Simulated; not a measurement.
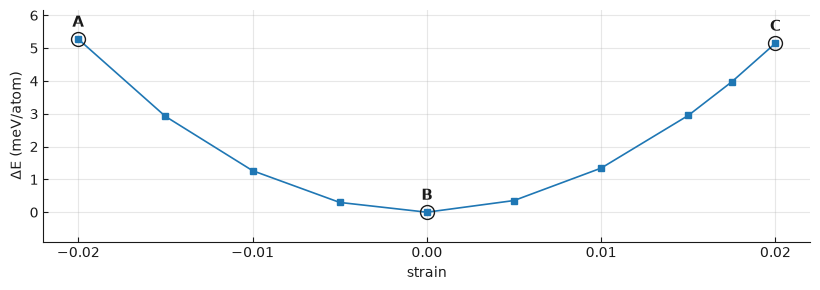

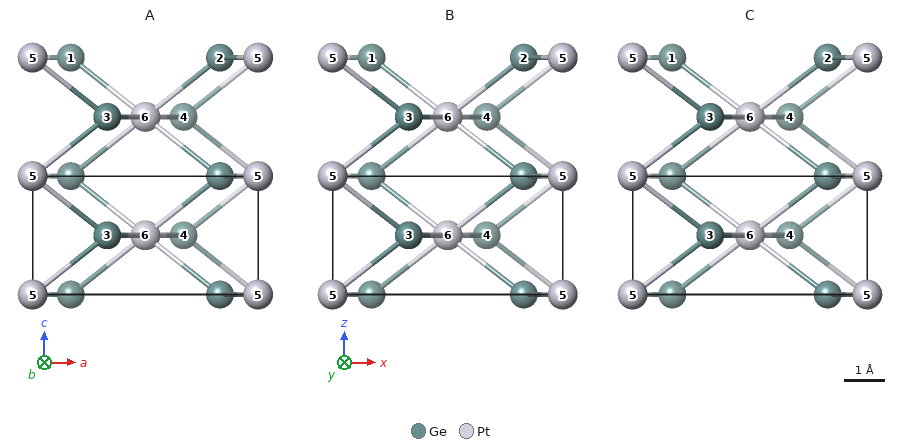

A scan of solid Ge2Pt (Pnnm): the cell is strained along x alone, with the atoms kept at their fractional coordinates. x, y and z are the Cartesian axes of the input. The lettered frames are marked on the plot. Style: ball-and-stick. Shown: the cell of the calculation, repeated 1 × 1 × 2 with one cell outlined, along the b axis.

Method: DFT PBE, scalar-relativistic, plane waves, PAW. Set-up: plane-wave cutoff 420 eV; k-point mesh 8 × 8 × 16; occupations gaussian; smearing width 0.15 eV; no spin polarisation. Energies (free energies at the smearing named) are counted from the relaxed crystal.

Question: What does the scan show?

Answer: The lowest computed point lies at the strain 0.00 (0.00 meV/atom). The curvature at zero strain, (1/V) d²E/dε², is about 230 GPa; it is C₁₁ with clamped ions. The distortion keeps the space group Pnnm. At the strain −0.02 the cell of the drawing goes a 5.825 → 5.708 Å.

The computed points:

| strain | ΔE (meV/atom) |
| --- | --- |
| −0.0200 | 5.27 |
| −0.0150 | 2.92 |
| −0.0100 | 1.27 |
| −0.0050 | 0.30 |
| 0.0000 | 0.00 |
| 0.0050 | 0.36 |
| 0.0100 | 1.34 |
| 0.0150 | 2.95 |
| 0.0175 | 3.97 |
| 0.0200 | 5.15 |

Run times: 10 of the runs behind this (PBE single point; inputs of 6 atoms) needed 15 to 24 s of wall time each (median 18 s), on one thread of AMD EPYC 9R45 (Zen 5). Launch command: `dft run input.yaml --threads 1 --pin off --max-ram 2560MiB --backend cpu --events-out ev --progress --plain --runs-dir out`. The hosts were shared, and the program was a development build.
